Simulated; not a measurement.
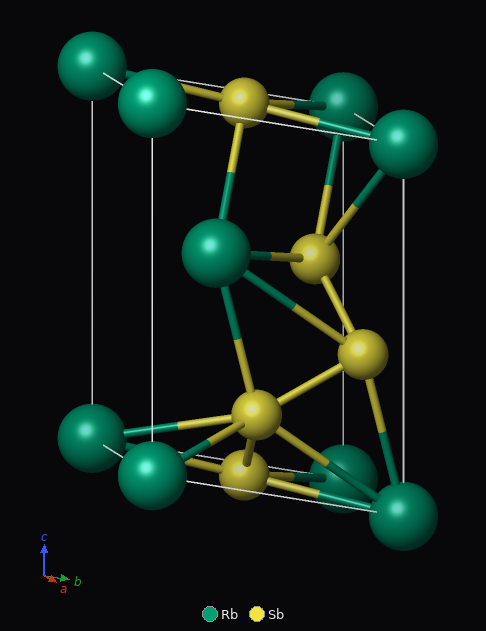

We look at a ball-and-stick model of the crystal slightly off an axis. The edges of the unit cell are marked.

RbSb$_{2}$, a = 4.20 Å, b = 7.38 Å, c = 8.72 Å, α = 104.81°, β = 90.00°, γ = 106.55°.

Calculation details: DFT PBE, scalar-relativistic, plane waves, PAW; wavefunction cutoff 420 eV, k-points about 0.19 Å⁻¹ apart, Gaussian smearing of 0.05 eV, no spin polarisation.

**What is the electronic character?**

A semiconductor at this level, with a gap of 0.31 eV on the k-mesh (the true edges may lie between mesh points, so the gap can be somewhat smaller).

**State the hydrostatic pressure.**

The computed pressure is 0.7 GPa (compressed: it would expand).

The initial geometry was a structure listed in the Materials Project. The cell was then strained or its atoms displaced on purpose. A calculation with the program used it as input.

Cost: the PBE single point behind this (6 atoms in its input) needed 68 s of wall time on one thread (processor not recorded). The program was a development build.
